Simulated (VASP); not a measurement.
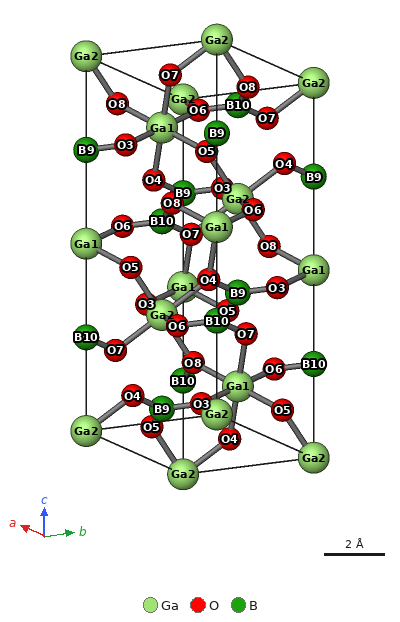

**Figure 1.** The input geometry (ball-and-stick view of the cell 3 times as large as that of the calculation, set on its symmetry axes, seen at an oblique angle; atoms are numbered from 1 in the order of the input). Near neighbours in the crystal (not all of them lie inside the picture): Ga has 6 O at 1.99 Å; O has 1 B at 1.38 Å and 2 Ga at 1.99 Å; B has 3 O at 1.38 Å.

**Run report: GaBO$_{3}$, dielectric calculation (part 1 of 2)**

The run: dielectric calculation of GaBO$_{3}$ (10 atoms in the cell). Method and program: Kohn-Sham DFT of a periodic cell, LDA, VASP PAW LDA potentials, recommended, no spin polarisation (VASP 6.6.1).

The structure derives from an entry of the Crystallography Open Database. It belongs to a series of runs on one base structure; here: grid = ENCUT=400 k=6x6x6 EDIFF=1e-08 PREC=Normal LREAL=False SIGMA=0.01.

### INCAR
```
PREC = Normal
ENCUT = 400
EDIFF = 1E-8
ISMEAR = 0
SIGMA = 0.01
LREAL = False
LASPH = True
NELM = 100
ALGO = Normal
ISIF = 2
LWAVE = False
LCHARG = False
GGA = CA
LEPSILON = True
```

### KPOINTS
```
Automatic mesh
0
Gamma
  6 6 6
```

### POSCAR
```
GaBO3
1.0
    2.2829500000      1.3180617970      4.7254666667
   -2.2829500000      1.3180617970      4.7254666667
    0.0000000000     -2.6361235941      4.7254666667
Ga O B
2 6 2
Direct
    0.5000000000      0.5000000000      0.5000000000
    0.0000000000      0.0000000000      0.0000000000
    0.7500000000      0.0520100000      0.4479900000
    0.0520100000      0.4479900000      0.7500000000
    0.4479900000      0.7500000000      0.0520100000
    0.2500000000      0.9479900000      0.5520100000
    0.9479900000      0.5520100000      0.2500000000
    0.5520100000      0.2500000000      0.9479900000
    0.7500000000      0.7500000000      0.7500000000
    0.2500000000      0.2500000000      0.2500000000
```

Hardware: 1 thread of Intel Xeon (Granite Rapids), 192 GiB of memory available, shared host.

Run as:
```bash
cat potpaw_LDA.64/Ga_d/POTCAR potpaw_LDA.64/O/POTCAR potpaw_LDA.64/B/POTCAR > POTCAR
mpirun -np 1 vasp_std > vasp.out
```

### OSZICAR
```
N       E                     dE             d eps       ncg     rms          rms(c)
DAV:   1     0.703584836796E+03    0.70358E+03   -0.29376E+04  3064   0.233E+03
DAV:   2     0.179683294954E+02   -0.68562E+03   -0.65851E+03  3048   0.630E+02
DAV:   3    -0.820544238047E+02   -0.10002E+03   -0.99083E+02  2952   0.193E+02
DAV:   4    -0.868005358500E+02   -0.47461E+01   -0.47328E+01  3408   0.481E+01
DAV:   5    -0.869172343829E+02   -0.11670E+00   -0.11665E+00  3048   0.683E+00    0.165E+01
DAV:   6    -0.792210580707E+02    0.76962E+01   -0.27637E+01  4288   0.648E+01    0.544E+00
DAV:   7    -0.790150321454E+02    0.20603E+00   -0.18675E+00  3080   0.842E+00    0.332E+00
DAV:   8    -0.789079456376E+02    0.10709E+00   -0.40740E-01  3240   0.474E+00    0.623E-01
DAV:   9    -0.789047908712E+02    0.31548E-02   -0.18581E-01  3880   0.434E+00    0.599E-01
DAV:  10    -0.788974932035E+02    0.72977E-02   -0.38811E-02  3792   0.202E+00    0.651E-02
[... 127 further cycles ...]
RMM:   2    -0.603910708249E+00   -0.21707E+00   -0.20315E-01  4920   0.163E+00    0.116E+00
RMM:   3    -0.585122573448E+00    0.18788E-01   -0.27274E-02  4753   0.723E-01    0.663E-01
RMM:   4    -0.596074778247E+00   -0.10952E-01   -0.22883E-02  4987   0.714E-01    0.822E-02
RMM:   5    -0.597576842500E+00   -0.15021E-02   -0.10829E-03  4781   0.172E-01    0.125E-02
RMM:   6    -0.598251143303E+00   -0.67430E-03   -0.10211E-04  5157   0.501E-02    0.586E-03
RMM:   7    -0.598245674754E+00    0.54685E-05   -0.10859E-05  5048   0.146E-02    0.126E-03
RMM:   8    -0.598284098172E+00   -0.38423E-04   -0.14305E-06  5188   0.485E-03    0.332E-04
RMM:   9    -0.598288341280E+00   -0.42431E-05   -0.36509E-07  5267   0.167E-03    0.119E-04
RMM:  10    -0.598286744999E+00    0.15963E-05   -0.19784E-07  5249   0.748E-04    0.297E-05
RMM:  11    -0.598286853986E+00   -0.10899E-06   -0.18783E-07  4568   0.420E-04    0.807E-06
```

### Parts of OUTCAR
```
PREC = Normal
   ENCUT = 400
   EDIFF = 1E-8
   ISMEAR = 0
   LREAL = False
   LASPH = True
   NELM = 100
   ISIF = 2
   GGA = CA
   LEPSILON = True

 Found     32 irreducible k-points:

 Following reciprocal coordinates:
            Coordinates               Weight
  0.000000  0.000000  0.000000      1.000000
  0.166667  0.000000 -0.000000      6.000000
  0.333333  0.000000 -0.000000      6.000000
  0.500000  0.000000  0.000000      3.000000
  0.166667  0.166667 -0.000000      6.000000
  0.333333  0.166667  0.000000     12.000000
   k-points           NKPTS =     32   k-points in BZ     NKDIM =     32   number of bands    NBANDS=     40
   number of dos      NEDOS =    301   number of ions     NIONS =     10
   total plane-waves  NPLWV =  21952
   dimension x,y,z NGX =    28 NGY =   28 NGZ =   28
   dimension x,y,z NGXF=    56 NGYF=   56 NGZF=   56
   ions per type =               2   6   2
   NGX,Y,Z   is equivalent  to a cutoff of   8.60,  8.60,  8.60 a.u.
   NGXF,Y,Z  is equivalent  to a cutoff of  17.21, 17.21, 17.21 a.u.
 SYSTEM =  unknown system
   PREC   = normal    normal or accurate (medium, high low for compatibility)
   ISTART =      0    job   : 0-new  1-cont  2-samecut
   ICHARG =      2    charge: 1-file 2-atom 10-const
   ISPIN  =      1    spin polarized calculation?
   LNONCOLLINEAR =      F non collinear calculations
   LSORBIT =      F    spin-orbit coupling
   LASPH  =      T    aspherical Exc in radial PAW
   ENCUT  =  400.0 eV  29.40 Ry    5.42 a.u.   8.82  8.82  8.82*2*pi/ulx,y,z
   NELM   =    100;   NELMIN=  2; NELMDL= -5     # of ELM steps
   EDIFF  = 0.1E-07   stopping-criterion for ELM
   LREAL  =      F    real-space projection
   EDIFFG = 0.1E-06   stopping-criterion for IOM
   NSW    =      0    number of steps for IOM
   IBRION =     -1    ionic relax: 0-MD 1-quasi-New 2-CG
   NFREE  =      0    steps in history (QN), initial steepest desc. (CG)
   ISIF   =      2    stress and relaxation
   ISYM   =      2    0-nonsym 1-usesym 2-fastsym
   POTIM  = 0.5000    time-step for ionic-motion
   TEBEG  =    0.0;   TEEND  =   0.0 temperature during run
   PSTRESS=    0.0 pullay stress
   NELECT =      68.0000    total number of electrons
   NUPDOWN=      -1.0000    fix difference up-down
   EMIN   =  10.00;   EMAX   =-10.00  energy-range for DOS
   EFERMI =   0.00;   METHOD = LEGACY
   ISMEAR =     0;   SIGMA  =   0.01  broadening in eV -4-tet -1-fermi 0-gaus
   EFERMI_NEDOS =   21; number of points for ismear=-14 and -15
   IALGO  =     38    algorithm
   IMIX   =      4    mixing-type and parameters
     AMIX     =   0.40;   BMIX     =  1.00
     AMIX_MAG =   1.60;   BMIX_MAG =  1.00
  volume/ion in A,a.u.               =       8.53        57.57
  Fermi-wavevector in a.u.,A,eV,Ry     =   1.517872  2.868362 31.346936  2.303935
  Thomas-Fermi vector in A             =   2.627069
   LORBIT       =      0    0 simple, 1 ext, 2 COOP (PROOUT), +10 PAW based schemes
   GGA     = CA    functional components
   LHFCALC =     F    Hartree Fock is set to
   AEXX    =    0.0000 exact exchange contribution
   IVDW    =     0    specifies the selected vdW correction
   LEPSILON=     T    determine dielectric tensor
   LRPA    =     F    only Hartree local field effects (RPA)
 non-spin polarized calculation
 Gauss-broadening in eV      SIGMA  =   0.01
  energy-cutoff  :      400.00
  volume of cell :       85.32
 maximum number of plane-waves:      1573
   NGX = 17   NGY = 17   NGZ = 17

--------------------------------------- Ionic step        1  -------------------------------------------

 number of electron      67.9999968 magnetization

 E-fermi :   3.6508     XC(G=0): -12.3895     alpha+bet :-13.0575

 val. band max:        3.6055211595   @ k =   0.0000   0.0000   0.0000
 cond. band min:       7.9145949736   @ k =   0.0000   0.0000   0.0000
 fundamental gap:      4.3090738141
 Fermi energy:         3.6508285703

 k-point     1 :       0.0000    0.0000    0.0000
  band No.  band energies     occupation
      1     -16.2638      2.00000
      2     -14.7579      2.00000
      3     -13.8507      2.00000
      4     -13.8507      2.00000
      5     -13.3941      2.00000
      6     -13.3941      2.00000
      7      -9.2102      2.00000
      8      -9.2102      2.00000
      9      -9.0547      2.00000
     10      -9.0547      2.00000
     11      -8.9812      2.00000
     12      -8.8872      2.00000
     13      -8.8872      2.00000
     14      -8.8703      2.00000
     15      -8.4931      2.00000
     16      -8.4931      2.00000
     17      -4.0068      2.00000
     18      -3.3436      2.00000
     19      -3.3021      2.00000
     20      -2.7082      2.00000
     21      -2.7082      2.00000
     22      -1.0755      2.00000
     23      -1.0755      2.00000
     24      -0.1473      2.00000
     25       0.0536      2.00000
     26       1.3576      2.00000
     27       1.3576      2.00000
     28       2.2416      2.00000
     29       2.2416      2.00000
     30       2.6953      2.00000
     31       2.8651      2.00000
     32       2.8651      2.00000
     33       3.6055      2.00000
     34       3.6055      2.00000
     35       7.9146      0.00000
     36       9.7884      0.00000
     37      10.7890      0.00000
     38      13.4571      0.00000
     39      13.7711      0.00000
     40      13.7711      0.00000

 k-point     2 :       0.1667    0.0000   -0.0000
  band No.  band energies     occupation
      1     -16.1216      2.00000
      2     -14.7725      2.00000
      3     -13.8796      2.00000
      4     -13.8445      2.00000
      5     -13.5162      2.00000
      6     -13.4937      2.00000
      7      -9.1727      2.00000
      8      -9.1478      2.00000
      9      -9.0466      2.00000
     10      -9.0423      2.00000
     11      -8.9682      2.00000
     12      -8.8993      2.00000
     13      -8.8956      2.00000
     14      -8.8731      2.00000
     15      -8.6060      2.00000
     16      -8.5429      2.00000
     17      -3.9508      2.00000
     18      -3.4550      2.00000
     19      -3.1672      2.00000
     20      -2.6104      2.00000
     21      -2.2441      2.00000
     22      -1.5628      2.00000
     23      -0.9010      2.00000
     24       0.4047      2.00000
     25       0.6187      2.00000
     26       0.7966      2.00000
     27       1.1969      2.00000
     28       1.9051      2.00000
     29       2.2811      2.00000
     30       2.4756      2.00000
     31       2.6771      2.00000
     32       3.0317      2.00000
     33       3.2752      2.00000
     34       3.5624      2.00000
     35       8.4312      0.00000
     36       9.9749      0.00000
     37      10.4176      0.00000
     38      12.9965      0.00000
     39      13.7694      0.00000
     40      14.0476      0.00000

 k-point     3 :       0.3333    0.0000   -0.0000
  band No.  band energies     occupation
      1     -15.7305      2.00000
      2     -14.8668      2.00000
      3     -13.9896      2.00000
      4     -13.8220      2.00000
      5     -13.7831      2.00000
      6     -13.6739      2.00000
      7      -9.0916      2.00000
      8      -9.0474      2.00000
      9      -8.9998      2.00000
     10      -8.9949      2.00000
     11      -8.9373      2.00000
     12      -8.9338      2.00000
     13      -8.9177      2.00000
     14      -8.8835      2.00000
     15      -8.7894      2.00000
     16      -8.6821      2.00000
     17      -3.7675      2.00000
     18      -3.4935      2.00000
     19      -2.9605      2.00000
     20      -1.9250      2.00000
     21      -1.9234      2.00000
     22      -1.4152      2.00000
     23      -0.6178      2.00000
     24      -0.5716      2.00000
     25       0.5587      2.00000
     26       0.8816      2.00000
     27       1.4124      2.00000
     28       1.6996      2.00000
     29       1.9369      2.00000
     30       2.2968      2.00000
     31       2.4734      2.00000
     32       2.9641      2.00000
     33       3.3069      2.00000
     34       3.4804      2.00000
     35       9.3862      0.00000
     36       9.8109      0.00000
     37      10.2187      0.00000
     38      12.7546      0.00000
     39      12.8777      0.00000
     40      14.5296      0.00000

 k-point     4 :       0.5000    0.0000    0.0000
  band No.  band energies     occupation
      1     -15.2203      2.00000
      2     -15.2203      2.00000
      3     -14.0005      2.00000
      4     -14.0005      2.00000
      5     -13.7712      2.00000
      6     -13.7712      2.00000
      7      -9.0125      2.00000
      8      -9.0125      2.00000
      9      -8.9786      2.00000
     10      -8.9786      2.00000
     11      -8.9093      2.00000
     12      -8.9093      2.00000
     13      -8.9011      2.00000
     14      -8.9011      2.00000
     15      -8.8525      2.00000
     16      -8.8525      2.00000
     17      -3.6341      2.00000
     18      -3.6341      2.00000
     19      -2.1276      2.00000
     20      -2.1276      2.00000
     21      -1.4519      2.00000
     22      -1.4519      2.00000
     23      -0.7889      2.00000
     24      -0.7889      2.00000
     25       0.3091      2.00000
     26       0.3091      2.00000
     27       1.4495      2.00000
     28       1.4495      2.00000
     29       2.3998      2.00000
     30       2.3998      2.00000
     31       2.6577      2.00000
     32       2.6577      2.00000
     33       3.4488      2.00000
     34       3.4488      2.00000
     35       9.5413      0.00000
     36       9.5413      0.00000
     37      11.2725      0.00000
     38      11.2725      0.00000
     39      13.6256      0.00000
     40      13.6256      0.00000
```

Time and hardware: the VASP run behind this (10 atoms in its input) took 7.1 min on one MPI rank of Intel Xeon 6975P-C (Granite Rapids). The machine was shared, so the time is rough.
